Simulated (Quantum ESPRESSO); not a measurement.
# PbSe: 7 runs along one coordinate

System: PbSe (Fm-3m, 2 atoms in the cell).
Method: Kohn-Sham DFT of a periodic cell, HLE16, PseudoDojo 0.4.1 SR PBE standard, no spin polarisation (Quantum ESPRESSO 7.5).

The 7 runs differ only in the geometry, by an even scaling of the cell at fixed fractional positions. The structure derives from an entry of the Crystallography Open Database.

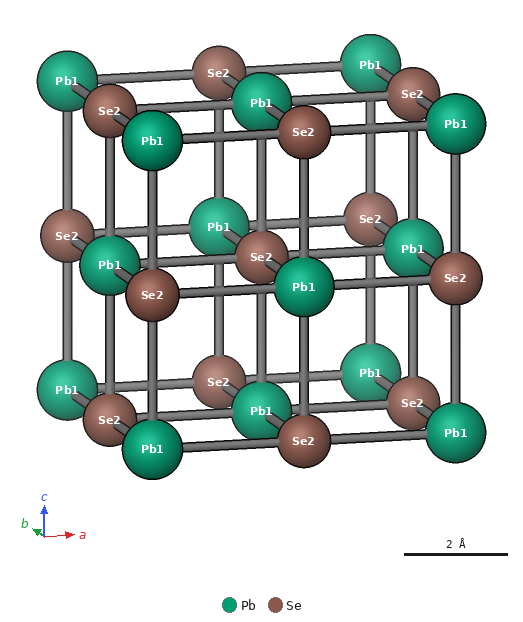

Figure 1. The structure of run 4 (ball-and-stick view of the cell 4 times as large as that of the calculation, set on its symmetry axes, seen slightly off an axis; atoms are numbered from 1 in the order of the input).

### Input of run 4
```
&CONTROL
  calculation = 'scf'
  prefix = 'pwscf'
  outdir = './tmp'
  pseudo_dir = './pseudo'
  tprnfor = .true.
  tstress = .true.
  disk_io = 'nowf'
/
&SYSTEM
  ibrav = 0
  nat = 2
  ntyp = 2
  ecutwfc = 86
  nbnd = 22
  input_dft = 'XC-000I-000I-545L-000I-000I-000I'
  occupations = 'smearing'
  smearing = 'fd'
  degauss = 0.00367493
/
&ELECTRONS
  conv_thr = 4d-10
  electron_maxstep = 120
  mixing_beta = 0.5
/
ATOMIC_SPECIES
Pb   207.2000 Pb.upf
Se    78.9710 Se.upf
CELL_PARAMETERS angstrom
   0.0000000000    3.0606500000    3.0606500000
   3.0606500000    0.0000000000    3.0606500000
   3.0606500000    3.0606500000    0.0000000000
ATOMIC_POSITIONS crystal
Pb     0.0000000000    0.0000000000    0.0000000000
Se     0.5000000000    0.5000000000    0.5000000000
K_POINTS automatic
8 8 8 0 0 0
```

Command:
```bash
OMP_NUM_THREADS=1 pw.x -in pw.in > pw.out
```

Lattice vectors (Å) and fractional positions of run 4:
```
   0.000000    3.060650    3.060650
   3.060650    0.000000    3.060650
   3.060650    3.060650    0.000000
Pb  0.000000  0.000000  0.000000
Se  0.500000  0.500000  0.500000
```

Run 6 differs from it as follows:
```diff
-   0.0000000000    3.0606500000    3.0606500000
-   3.0606500000    0.0000000000    3.0606500000
-   3.0606500000    3.0606500000    0.0000000000
+   0.0000000000    3.1009263293    3.1009263293
+   3.1009263293    0.0000000000    3.1009263293
+   3.1009263293    3.1009263293    0.0000000000
```

### Results, with one run withheld

| run | volume per atom (Å³) | free energy per atom, from the lowest run given (meV) | pressure (GPa) | gap on the mesh (eV) |
| --- | --- | --- | --- | --- |
| 1 | 26.951 | 0.00 | −1.27 | 0.97 |
| 2 | 27.524 | 6.17 | −2.19 | 1.05 |
| 3 | 28.097 | 15.46 | −3.01 | 1.13 |
| 4 | 28.671 | 27.49 | −3.73 | 1.19 |
| 5 | 29.244 | 41.96 | −4.37 | 1.26 |
| 6 | 29.818 | ? | ? | ? |
| 7 | 30.391 | 77.08 | −5.43 | 1.36 |

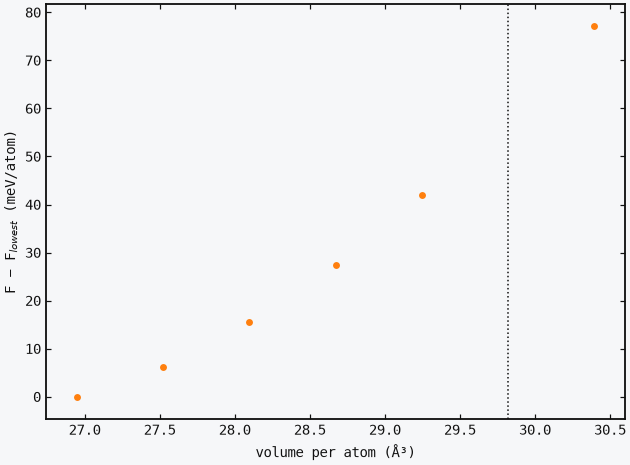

Figure 2. Free energy per atom of the runs given; the dotted line marks run 6.

Estimate the energy of run 6 from the others.

A cubic polynomial in V^(−2/3) (the Birch–Murnaghan form), fitted to the 6 runs given, misses them by at most 0.01 meV per atom. With x = V^(−2/3) − 0.10732 Å⁻², it reads F = 22.411 − 8537.2 x + 7.1213e+05 x² + 2.1293e+06 x³ (meV per atom). At run 6 it gives 58.59 meV per atom, and the run itself gives 58.57. The slope of the fit gives a pressure −dF/dV of −4.92 GPa there, and the run prints −4.93 GPa. The fit has no minimum inside this range. The gap on the mesh goes, without turning, from 0.97 eV in run 1 to 1.36 eV in run 7; run 6 has 1.31 eV. These are gaps of this functional on this mesh, which can miss the band edges; they aren't the measured gap.

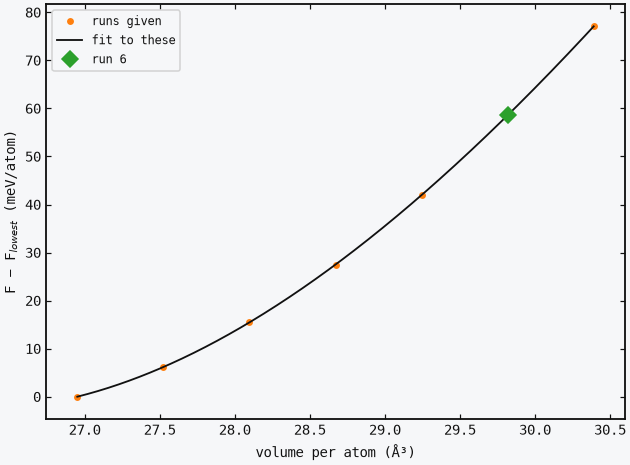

Figure 3. The fit and the withheld run.

### Some lines of the output (run 6)
```
[...]
     total energy              =    -405.70726936 Ry
     total energy              =    -405.77549119 Ry
     total energy              =    -405.78145085 Ry
     total energy              =    -405.78228744 Ry
     total energy              =    -405.78252533 Ry
     total energy              =    -405.78255352 Ry
     total energy              =    -405.78255944 Ry
     total energy              =    -405.78255957 Ry
     total energy              =    -405.78255963 Ry
     the Fermi energy is     7.3829 ev
!    total energy              =    -405.78255963 Ry
     The total energy is F=E-TS. E is the sum of the following terms:
     Computing stress (Cartesian axis) and pressure
          total   stress  (Ry/bohr**3)                   (kbar)     P=      -49.31
```

Notes: Also noted for this run: potentials made for another functional. Points of doubt noted for this run: potentials made for another functional. Spin–orbit coupling is left out, which matters for Pb.

Time and hardware: 7 timed runs behind this (HLE16 single point; inputs of 2 atoms) took 53 to 66 s of wall time each (median 64 s), on one thread of Arm Neoverse V1. The hosts were shared, so the times are rough.
